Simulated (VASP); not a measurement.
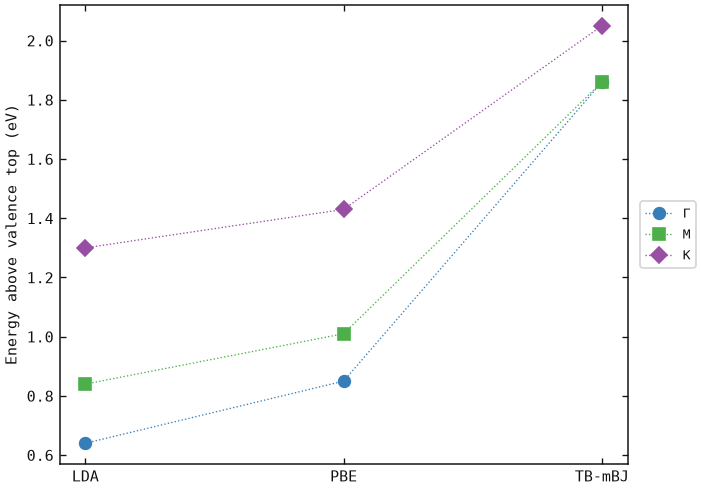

Lowest conduction level at each named k point, counted from the valence-band top at Γ, by several methods on one cell of GaSe, space group P6_3/mmc (No. 194), 8 atoms in the cell; a = 3.771 Å, c = 15.967 Å (hexagonal axes). All runs are without spin-orbit coupling and carry no moments.

| method | program | Γ (eV) | M (eV) | K (eV) |
| --- | --- | --- | --- | --- |
| LDA | VASP | 0.64 | 0.84 | 1.30 |
| PBE | VASP | 0.85 | 1.01 | 1.43 |
| TB-mBJ | VASP | 1.86 | 1.86 | 2.05 |

**What does HSE06 give? It was run as: HSE06, VASP PAW PBE potentials, release 64 (Ga_d, Se), 6×6×1 k mesh, 520 eV cutoff, Gaussian smearing of 0.03 eV (VASP 6.6.1).**

HSE06 gives 1.75 eV at Γ, 1.84 eV at M and 2.05 eV at K, which is +0.90 eV from PBE at Γ.

**Does HSE06 shift these levels rigidly from PBE?**

The shifts are +0.90 eV at Γ, +0.83 eV at M and +0.62 eV at K: a spread of 0.28 eV on a mean of 0.78 eV, so one shift doesn't describe them.

**How do the methods rank at Γ?**

From low to high: LDA 0.64, PBE 0.85, HSE06 1.75, TB-mBJ 1.86 eV.

Settings. LDA: VASP PAW LDA potentials, release 64 (Ga_d, Se), 12×12×2 k mesh, 520 eV cutoff, Gaussian smearing of 0.03 eV (VASP 6.6.1). PBE: VASP PAW PBE potentials, release 64 (Ga_d, Se), 12×12×3 k mesh, 520 eV cutoff, Gaussian smearing of 0.03 eV (VASP 6.6.1). TB-mBJ: VASP PAW PBE potentials, release 64 (Ga_d, Se), 12×12×2 k mesh, 520 eV cutoff, Gaussian smearing of 0.03 eV (VASP 6.6.1).

Spin-orbit coupling is left out, which matters for Se. The cell was derived from a database entry in an earlier step, so it needn't be the measured one. LDA, GGA and most meta-GGA functionals understate gaps. HSE06 and TB-mBJ: the PAW data sets were made with another functional. HSE06: the k mesh is thin for exact exchange. TB-mBJ: this is a model potential built to give gaps, with no total energy.

Run times: 4 timed runs behind this (inputs of 8 atoms) needed 4.7 to 49 min of wall time each, on 4 MPI ranks of Intel Xeon Platinum 8375C (Ice Lake) or Intel Xeon Platinum 8488C (Sapphire Rapids). Of these: LDA band structure, 4.7 min; TB-mBJ band structure, 8.1 min; HSE06 band structure, 49 min. Launch command: `mpirun -np 4 vasp_std > vasp.out`. Each time covers all that its run computed. The hosts were shared with other jobs.
